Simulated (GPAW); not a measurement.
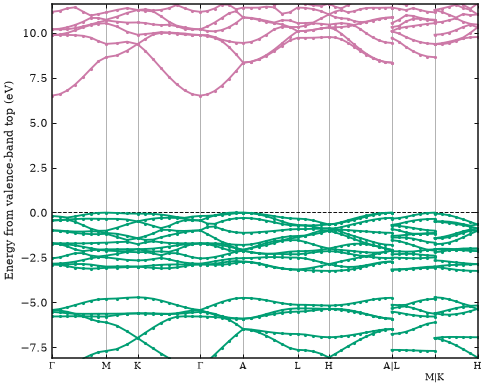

Band structure of SiO₂, space group P6_222, 9 atoms in the cell (a = 5.061 Å, c = 5.541 Å (hexagonal axes)). Method: mBEEF, GPAW PAW data sets (gpaw-data 1.2.1), no spin polarisation, no spin-orbit coupling, 4×4×3 k mesh, 800 eV cutoff (GPAW). Energies are counted from the top of the valence band.

The material is gapped. The gap along this path is 6.50 eV and indirect, from the valence-band top between Γ and A to the conduction-band bottom at Γ; the smallest direct gap is 6.70 eV, at Γ. At M the top valence band lies only 0.01 eV lower. The top valence band spans 0.7 eV and the lowest conduction band 3.3 eV. The direct gaps are 10.43 eV at H, 10.06 eV at L and 9.43 eV at K.

The k mesh is coarse. The PAW data sets were made with another functional. The cell is at 3 GPa in this functional. The usual form of SiO2 is α-quartz.
